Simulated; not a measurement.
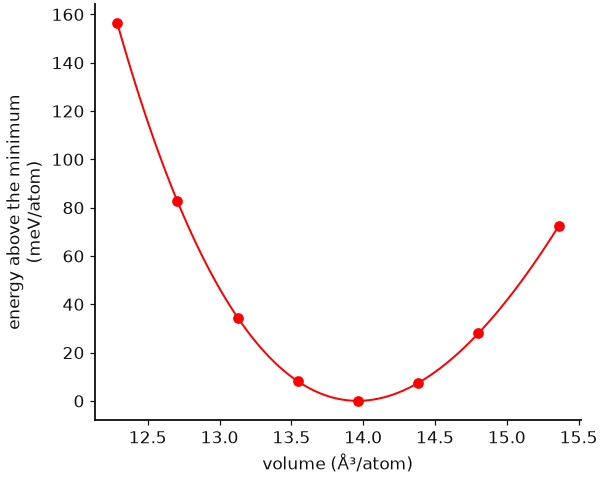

The plot gives the computed energy above the minimum against volume.

Calculation: third-order Birch-Murnaghan fit to density functional energies at scaled volumes of the given relaxed cell, shape and atoms relaxed at each volume (as far as symmetry leaves them free); energies count from the fitted minimum; plane waves with PAW datasets, Γ-centred k mesh. Level: PBE, no spin polarisation.

> For which of these solids was it computed?
A. ScBRh₃, Pm-3m (No. 221)
B. ZrO₂, Fm-3m (No. 225)
C. TiH₂, Fm-3m (No. 225)

A, ScBRh₃: energy above the minimum from 0.0 meV/atom to 156.4 meV/atom, V0 13.96 Å³/atom, B0 197 GPa. The others give: ZrO₂, energy above the minimum from −0.1 meV/atom to 147.9 meV/atom, V0 11.16 Å³/atom, B0 236 GPa; TiH₂, energy above the minimum from 0.0 meV/atom to 55.9 meV/atom, V0 7.207 Å³/atom, B0 141 GPa.

Time and hardware: 24 of the runs behind this (inputs of 3 to 5 atoms) took 0.98 to 39 s of wall time each (median 2.5 s), on one thread of various AMD EPYC and Arm Neoverse processors. The hosts were shared, so the times are rough. The program was a development build.
